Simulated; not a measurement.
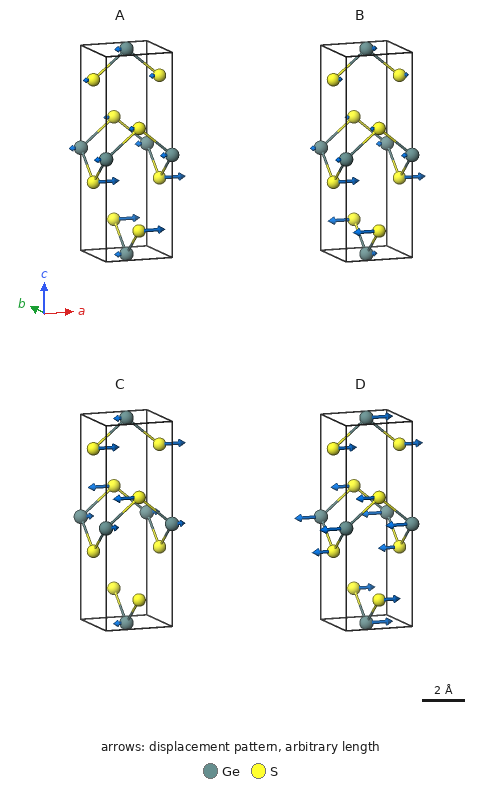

Four optical modes of solid GeS2 relaxed at 6 GPa at the zone centre, in no order (one member of each degenerate set). The blue arrows give the relative displacements of the atoms. A ball-and-stick model of the cell of the calculation, seen slightly off an axis.

Theory: DFT PBE, scalar-relativistic, plane waves, PAW. (plane-wave cutoff 420 eV; k-point mesh 8 × 8 × 4; occupations fixed; target pressure 6 GPa; no spin polarisation)

Frequencies are those without the non-analytic (LO–TO) term.

Question: Order them from the lowest to the highest frequency (imaginary ones first).

Answer: D (62 cm⁻¹), A (109 cm⁻¹), B (131 cm⁻¹), C (362 cm⁻¹). D, E_g: All motion is along a; whole layers move rigidly against one another; the kinetic energy is shared as Ge 62 %, S 38 %. A, E_u: All motion is along a; it mainly bends the Ge–S bonds; the kinetic energy is shared as S 82 %, Ge 18 %. B, E_g: All motion is along a; atoms of one kind move against one another, with no net shift of any sublattice; it mainly bends the Ge–S bonds; the kinetic energy is shared as S 87 %, Ge 13 %. C, E_g: All motion is along a; atoms of one kind move against one another, with no net shift of any sublattice; it stretches short Ge–S bonds (2.23 Å); the kinetic energy is shared as S 76 %, Ge 24 %.

Timing: the PBE phonon run behind this took 4.9 min (wall time) on 2 threads of Intel Xeon Platinum 8259CL (Skylake/Cascade Lake), with a peak memory of 2.3 GiB. The command was `dft run input.yaml --threads 2 --pin off --max-ram 7168MiB --backend cpu --events-out ev --progress --plain --runs-dir out`. The host was shared, so the time is rough. The program was a development build.
